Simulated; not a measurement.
CO2: single-point calculation

- system: CO2 (molecule in a box, 3 atoms in the cell)
- method: DFT PBE+D3(BJ), scalar-relativistic, plane waves, PAW, no spin polarisation

The structure derives from an entry of the Crystallography Open Database. It belongs to a series of runs on one base structure; here: the molecular layer at its places in the relaxed adsorbed structure. Figures and captions count atoms from 1; the log counts them from 0 in places.

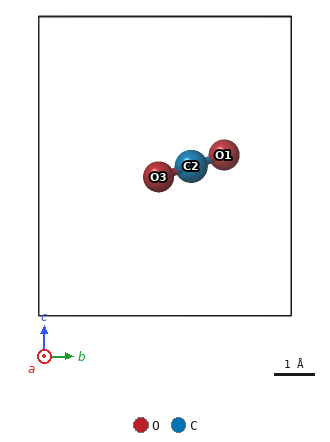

The structure (ball-and-stick view of the cell of the calculation, with the vacuum cut short, along the a axis; atoms are numbered from 1 in the order of the input). Near neighbours in the crystal (not all of them lie inside the picture): O has 1 C at 1.16 to 1.18 Å; C has 2 O at 1.16 to 1.18 Å.

The input
```yaml
crystal:
  lattice:
    - [6.777109806, 0.0, 0.0]
    - [2.3056038383, 6.3728649965, 0.0]
    - [0.0, 0.0, 25.8771399005]
  atoms:
    - { symbol: O, position: [0.973679569, 0.7342095674, 0.6290720315] }
    - { symbol: C, position: [1.1308106793, 0.6039690219, 0.6179320938] }
    - { symbol: O, position: [1.2924888047, 0.4745389124, 0.6077320485] }
basis:
  ecutwfc: 420
kpoints:
  mp_grid: { grid: [3, 3, 1] }
hamiltonian:
  xc: pbe
  dispersion: d3bj
scf:
  occupations: { method: gaussian, width: 0.1 }
output:
  forces: true
  eigenvalues: true
  write_density: true
  volumetric_format: npy
efield:
  axis: 3
  dipole_correction: true
  ramp_width: 0.04
```

Command:
```bash
dft run input.yaml --threads 4 --pin off --max-ram 10240MiB --backend cpu --events-out ev --progress --plain --runs-dir out
```

Log
```
Engine: dft, aarch64-unknown-linux-gnu
Pseudopotentials: kind: paw
Pseudopotential: O, paw, valence charge 6, recommended cutoff 420 eV (normal), O.paw
Pseudopotential: C, paw, valence charge 4, recommended cutoff 420 eV (normal), C.paw
Functional definition: PBE
  parameter kappa = 0.804
  parameter beta = 0.06672455060314922
  exchange = pbe_x(kappa = kappa, mu = beta*pi^2/3)
  correlation = pbe_c(beta = beta)
Crystal: 3 atoms, lattice volume = 1117.623 Å³
Basis set: ecut = 420 eV, 21841 PW (Γ), exchange–correlation on 96×96×360 points (8 copies of the dense FFT grid, shifted against one another)
Bands: 12, of which v1, the nominal top of the filled ones, is band 8 counted from 1 (7 counted from 0)
Symmetry: 1 space group operations
Space group: P1 (ITA 1), of the structure as read, at distance tolerance 1.0e-4 Å
k-points: 5 of 9 (time reversal used)
Non-local potential: O, projectors of the file, l = 0: 2, l = 1: 2, l = 2: 1
Non-local potential: C, projectors of the file, l = 0: 2, l = 1: 2, l = 2: 1
PAW form: soft (Blöchl's): semilocal exchange-correlation on the pseudo side does not see the compensation charge
PAW one-centre angular grid: O, 110 points (default); XC on 64 Gauss nodes
PAW one-centre angular grid: C, 110 points (default); XC on 64 Gauss nodes
Initial density: superposition of atomic densities (neutral atoms: chi_scale 0, normalization atom), corrected by the library's trained network
Initial wavefunctions: pseudopotential atomic-orbital guess
Functional: x = pbe(κ = 0.804, μ = 0.2195149727645171), c = pbe(β = 0.06672455060314922)
SCF iter   1: F=—  HF=-1384.867054 eV  |F-HF|=—  |Δ(HF+E_count)|=         —  Δρ=2.44e-3  dr2=7.87e-2  ethr=1.77e-3  p=-0.006 e·Å  D=-1.00e-3 V/Å  ΔV_dip=0.03 eV  dr2_dipole=9.93e-7  V_vac-E_F(+/−)=5.20/5.17 eV  ⟨swp⟩=6.0  Hψ=440  notcnv=0
efield: sawtooth ramp at fractional position 0.0984 (placed from the atoms, in the widest stretch of the axis that holds none; the zero of the levels goes with the place), width 0.0400; the density the first Hamiltonian is built on has a dipole p = -0.006 e·Å; the dipole correction subtracts the counter field D = -1.00e-3 V/Å, which shifts the + side's vacuum level by +0.03 eV against the − side's; the planar-averaged density in the ramp window peaks in size at 5.7e-7 e/Å³
preconditioner: auto → Resta (q_TF=auto, 1.344 Å⁻¹)  ε∞=1.1  [insulator: Δε(μ)=7.689 eV  Ē_g=11.269 eV  σ=0.100 eV  W_gap=1.00  n_scr=48 (ndim 8)  ℏωp=3.8 eV  f_vac=0.924  D(μ)=0.00/eV (n_scr^D=0)  ε∞_Penn≈1.1  vacuum switching on, ρ_ref=9.2e-3 e/Å³]
SCF iter   2: F=—  HF=-1384.859958 eV  |F-HF|=—  |Δ(HF+E_count)|=   7.10e-3  Δρ=1.93e-3  dr2=2.96e-2  ethr=4.92e-4  p=-0.004 e·Å  D=-7.21e-4 V/Å  ΔV_dip=0.02 eV  dr2_dipole=1.85e-7  V_vac-E_F(+/−)=5.15/5.13 eV  ⟨swp⟩=2.4  Hψ=160  notcnv=0
SCF iter   3: F=—  HF=-1384.853520 eV  |F-HF|=—  |Δ(HF+E_count)|=   6.44e-3  Δρ=4.53e-4  dr2=1.07e-3  ethr=1.85e-4  p=-0.004 e·Å  D=-6.73e-4 V/Å  ΔV_dip=0.02 eV  dr2_dipole=3.87e-7  V_vac-E_F(+/−)=5.19/5.17 eV  ⟨swp⟩=2.0  Hψ=105  notcnv=0
SCF iter   4: F=—  HF=-1384.855085 eV  |F-HF|=—  |Δ(HF+E_count)|=   1.57e-3  Δρ=2.16e-4  dr2=4.58e-4  ethr=6.71e-6  p=-0.002 e·Å  D=-3.74e-4 V/Å  ΔV_dip=0.01 eV  dr2_dipole=3.02e-7  V_vac-E_F(+/−)=5.19/5.18 eV  ⟨swp⟩=2.0  Hψ=107  notcnv=0
SCF iter   5: F=—  HF=-1384.855102 eV  |F-HF|=—  |Δ(HF+E_count)|=   1.64e-5  Δρ=8.77e-5  dr2=7.40e-5  ethr=2.86e-6  p=-0.003 e·Å  D=-4.53e-4 V/Å  ΔV_dip=0.01 eV  dr2_dipole=9.16e-8  V_vac-E_F(+/−)=5.19/5.18 eV  ⟨swp⟩=2.8  Hψ=102  notcnv=0
SCF iter   6: F=—  HF=-1384.855106 eV  |F-HF|=—  |Δ(HF+E_count)|=   4.23e-6  Δρ=2.11e-5  dr2=3.49e-6  ethr=4.62e-7  p=-0.003 e·Å  D=-4.12e-4 V/Å  ΔV_dip=0.01 eV  dr2_dipole=3.81e-9  V_vac-E_F(+/−)=5.19/5.18 eV  ⟨swp⟩=2.0  Hψ=92  notcnv=0
SCF iter   7: F=-1384.855109 eV  HF=-1384.855109 eV  |F-HF|=1.15e-7  |Δ(HF+E_count)|=   2.82e-6  Δρ=3.88e-6  dr2=8.95e-8  ethr=6.25e-10  p=-0.002 e·Å  D=-4.03e-4 V/Å  ΔV_dip=0.01 eV  dr2_dipole=1.11e-10  V_vac-E_F(+/−)=5.19/5.18 eV  ⟨swp⟩=12.2  Hψ=464  notcnv=0
SCF 1 converged in 7 iterations: F = -1384.855109 eV  dr2 = 8.95e-8
  greatest PAW one-centre occupation: 0.885 electrons in one spin orbital (limit 2), on the O atom at site 0 (counted from 0), in its partial waves of l = 0
SCF converged after 7 iterations
Free energy (F): -1384.855109 eV
Harris-Foulkes:  -1384.855109 eV  (|F-HF|=1.15e-7)
Internal energy: -1384.855109 eV  (E = F + TS)
E sigma→0 (E₀):  -1384.855109 eV
Fermi energy:    -4.933558 eV
Dipole field:    D = -0.000397 V/Å  (p = -0.002454 e·Å, saw-weighted, corrected)
Work function:   Φ+ = 5.1914 eV   Φ− = 5.1811 eV
Levels:          The Fermi level and band energies are counted from a zero that moves with the ramp; work functions are not
--- Per-component energies (eV) ---
  E_band       = -249.366213
  E_kinetic    = 434.483810
  E_local      = -3973.219509  (includes V_loc(G=0)·N_el)
  E_nonlocal   = 124.862706
  E_hartree    = 1742.350391
  E_xc         = -191.216969
  E_vxc        = -241.648311  (∫ρ·V_xc dr)
  E_paw        = -415.665076  (= ΣΔE_a)
  E_vpaw       = -78.551499  (= ΣTr[D̂ρ^β])
  E_aug_tail   = 0.004884  (compensation charges beyond the density's cutoff)
  E_efield     = 0.000000  (sawtooth field / dipole correction)
  E_vefield    = -0.000018  (∫n·V_field dr)
  E_ewald      = 893.573504
  E_disp       = -0.028851  (pairwise vdW)
  E_smearing   = -0.000000  (= −TS)
  E_closure    = 0.000000  (closes the sum)
  Σ components = -1384.855109   (vs F -1384.855109, Δ=0.00e0)
--- Forces (eV/Å), atoms counted from 1 ---
  atom   1  O     -0.41998804     0.32585990     0.04029052
  atom   2  C      0.87698505    -0.66935301    -0.07495110
  atom   3  O     -0.45707731     0.34346869     0.03456976
  max |Σ_I F_I| component: 9.08e-5 eV/Å
--- Band table (eV; the first three rows and the last of 5) ---
  k-point 0: bands = ["-28.8026", "-27.7820", "-13.5375", "-12.3597", "-12.3537", "-12.3501", "-8.7505", "-8.7476", "-1.1247", "-0.2061", "-0.1849", "0.2411"]
  k-point 1: bands = ["-28.8026", "-27.7821", "-13.5360", "-12.3620", "-12.3541", "-12.3509", "-8.7497", "-8.7475", "-0.7814", "-0.1853", "-0.1735", "0.6438"]
  k-point 2: bands = ["-28.8026", "-27.7821", "-13.5355", "-12.3624", "-12.3539", "-12.3520", "-8.7482", "-8.7459", "-0.7896", "-0.1954", "-0.1721", "0.6472"]
  k-point 4: bands = ["-28.8026", "-27.7821", "-13.5355", "-12.3625", "-12.3539", "-12.3533", "-8.7481", "-8.7449", "-0.4530", "-0.1857", "-0.1006", "0.8790"]
```

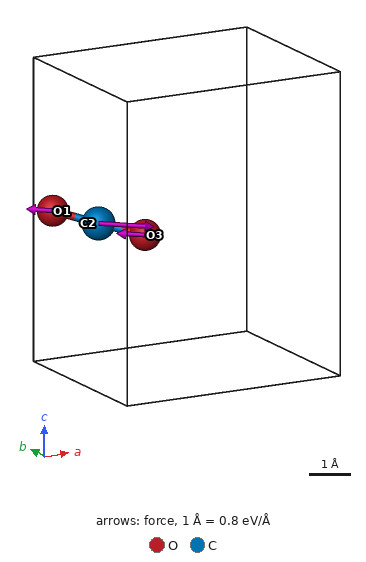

Forces on the atoms as pink arrows (ball-and-stick view of the cell of the calculation, with the vacuum cut short, seen slightly off an axis; atoms are numbered from 1 in the order of the input). The largest act on C2 (1.11 eV/Å); O3 (0.57 eV/Å); O1 (0.53 eV/Å). The geometry is not a stationary point of this energy.

Results in brief

```csv
quantity,value
outcome,converged
electrons treated,16
free energy,−1384.8551 eV
Fermi energy,−4.934 eV
gap on the k-point mesh,7.62 eV
largest force (length of the vector),1.106 eV/Å
hardware,"4 threads of Arm Neoverse V1, 24 GiB of memory available, shared host"
wall time,3.2 s (CPU time 12 s)
peak memory,1 GiB
```
